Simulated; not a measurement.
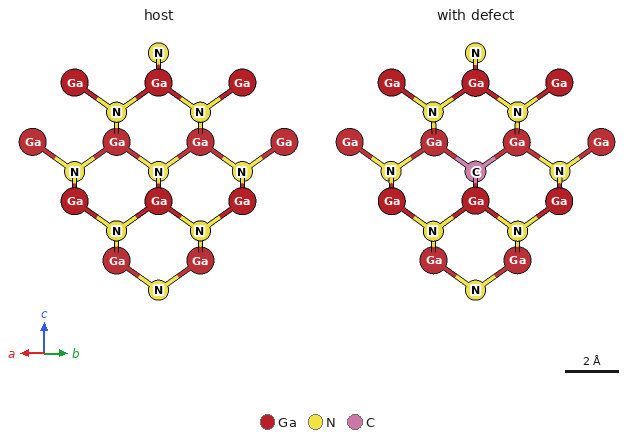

Left: perfect GaN. Right: the same region with one point defect, after relaxing the atoms in a supercell of 54 sites. A ball-and-stick model of the atoms within 5.4 Å of one point, in a slice 4.2 Å thick across the line of sight, seen along [110].

Level of theory: DFT PBE, scalar-relativistic, plane waves, PAW. Settings: plane-wave cutoff 420 eV; k-point mesh 1 × 1 × 1; occupations gaussian; smearing width 0.01 eV; no spin polarisation. The cell is small and the k-mesh coarse, so the numbers are rough. A uniform background neutralises the charged cell. The axes drawn are those of the host's conventional cell.

**Which defect is it?**

A nitrogen atom is replaced by carbon.

The charge state of the cell is −1.

**What does the relaxation do around it?**

In the host the N atom has 4 Ga at 1.97 Å; the C atom ends with 4 Ga at 1.94 Å. Of the host's atoms, a gallium atom moves furthest from its site, by 0.03 Å.

Wall times with 54 atoms in the input, where recorded: PBE single point, 4 s; PBE relaxation, 20 s. They ran on 4 threads of Arm Neoverse V2. This isn't a like-for-like benchmark. The machines were shared, and the program was a development build.
